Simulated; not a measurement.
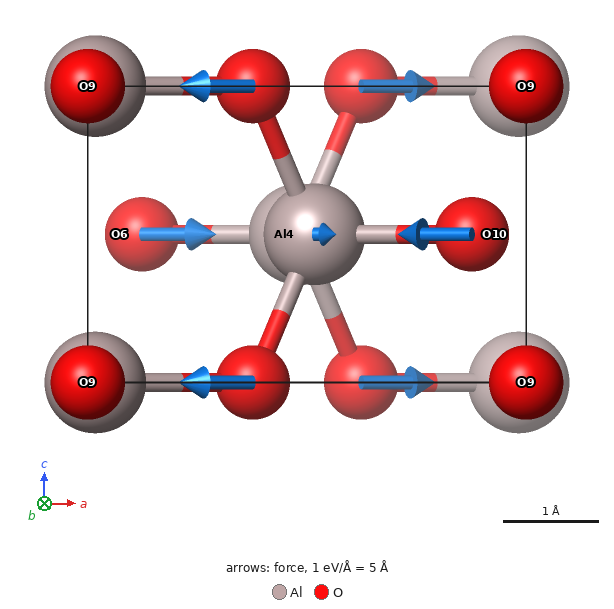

Starting geometry of a crystal of Al₂O₃ (set up in Pnnm) with the computed forces as blue arrows. A ball-and-stick model of the cell of the calculation, seen along the b axis.

The run lets cell and atoms move.

All numbers below come from Kohn-Sham DFT of a periodic cell, PBEsol with D3(BJ), built-in PAW.

The input:
```yaml
crystal:
  lattice:
    - [4.613777, 0.0, 0.0]
    - [0.0, 9.563279, 0.0]
    - [0.0, 0.0, 3.119862]
  atoms:
    - { symbol: Al, position: [0.982975, 0.824573, 0.0] }
    - { symbol: Al, position: [0.017025, 0.175427, 0.0] }
    - { symbol: Al, position: [0.482975, 0.675427, 0.5] }
    - { symbol: Al, position: [0.517025, 0.324573, 0.5] }
    - { symbol: O, position: [0.5, 0.5, 0.5] }
    - { symbol: O, position: [0.123635, 0.75305, 0.5] }
    - { symbol: O, position: [0.376365, 0.25305, 0.0] }
    - { symbol: O, position: [0.623635, 0.74695, 0.0] }
    - { symbol: O, position: [0.0, 0.0, 0.0] }
    - { symbol: O, position: [0.876365, 0.24695, 0.5] }
hamiltonian:
  xc: pbesol
  pseudopotentials: { kind: paw }
  dispersion: d3bj
kpoints:
  mp_grid: { grid: [6, 3, 9] }
scf:
  occupations: { method: fermi_dirac, width: 0.05 }
output:
  forces: true
  stress: true
  eigenvalues: true
  write_density: true
  write_potential: true
  elf: true
  volumetric_format: npy
relax:
  f_tol: 0.01
  max_steps: 40
  cell: { stress_tol: 0.05 }
```

Command:
```bash
dft run input.yaml --threads 4 --pin off --max-ram 11264MiB --backend cpu --events-out ev --progress --plain --runs-dir out
```

Q: Is this structure relaxed? If not, where do the atoms go?

A: It isn't relaxed: the largest force vector, on O atoms, is 0.17 eV/Å. The final displacements follow the starting forces only in part (cosine between the two patterns 0.40). The largest moves relative to the cell, 0.94 Å, are those of O atoms. Largest moves by element: O 0.94 Å, Al 0.64 Å. The volume changes by −6.4 %, with a 4.614 → 4.510 Å (−2.3 %), b 9.563 → 9.543 Å (−0.2 %), c 3.120 → 2.993 Å (−4.1 %). Near-neighbour distances that change, for instance: Al–O 1.823 → 1.792 Å, Al–O 1.679 → 1.675 Å. Bond angles that change, for instance: O–Al–O 116.8° → 110.9°, Al–O–Al 117.7° → 113.3°, O–Al–O 117.7° → 113.3°. The space group stays Pnnm (No. 58). After 12 accepted moves (15 points after the start) the energy has fallen by 0.244 eV per cell of the calculation. The largest force component goes from 0.16 to 0.0014 eV/Å. The pressure goes from −4.05 to −0.03 GPa. The line search rejected the trial step at point 10 of the run, counted from 0. The SCF was repeated twice at an unchanged geometry on a basis and grid sized afresh for the cell, which shifted the energy by 18.5 meV per cell of the calculation at most. Cost: 46 s on 4 threads of Arm Neoverse V2, on a shared host, peak memory 0.52 GiB.
